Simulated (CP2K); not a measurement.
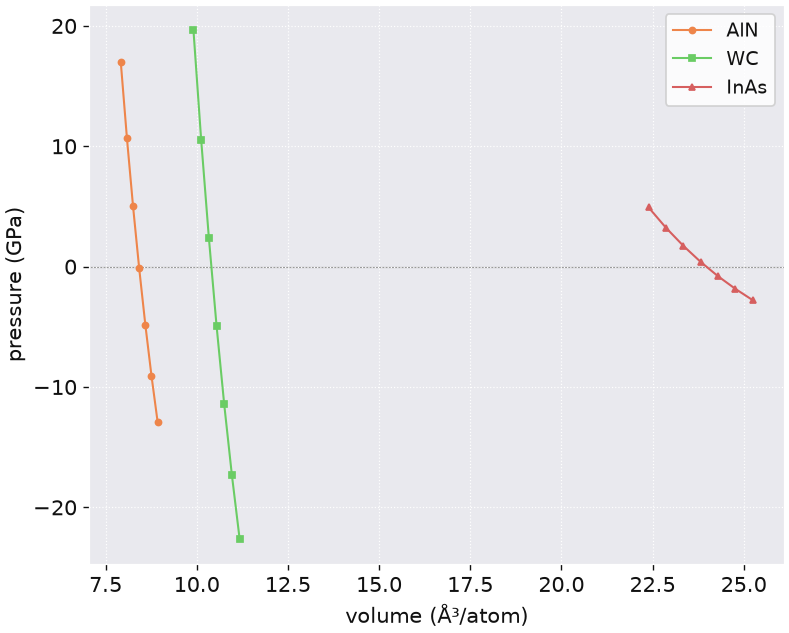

Figure. Pressure against volume, with one curve for each compound, for AlN, InAs and WC (all in space group Fm-3m (No. 225)).

Settings that differ: AlN: k mesh 11×11×11; WC: k mesh 10×10×10; InAs: k mesh 8×8×8.

The fitted equilibrium volumes, smallest first, are AlN 8.416, WC 10.398, InAs 23.972 Å³/atom. The fitted bulk moduli, smallest first, are InAs 61.1, AlN 245.6, WC 367.3 GPa. For AlN, the pressure falls from 17.00 GPa at volume 7.9161 Å³/atom to −12.90 GPa at 8.9267 Å³/atom, and changes sign near 8.42 Å³/atom. For WC, the pressure falls from 19.63 GPa at volume 9.91 Å³/atom to −22.60 GPa at 11.17 Å³/atom, and changes sign near 10.40 Å³/atom. For InAs, the pressure falls from 4.92 GPa at volume 22.39 Å³/atom to −2.79 GPa at 25.25 Å³/atom, and changes sign near 23.98 Å³/atom.

Method: DFT in Gaussian orbitals with a plane-wave density, no spin polarisation; energies at scaled volumes of the given cell, shape and fractions fixed, counted from the fit's minimum, third-order Birch-Murnaghan fit (CP2K 2026.2). Level: PBE.

occupations Fermi–Dirac; smearing width 0.05 eV; potentials GTH PBE with UZH TZVP basis; density cutoff 6123 eV.

Timing: 3 timed runs behind this (PBE equation of state; inputs of 2 atoms) took 6.7 to 14 min of wall time each, on one thread of Arm Neoverse V2 or Intel Xeon 6975P-C (Granite Rapids). The hosts were shared, so the times are rough.
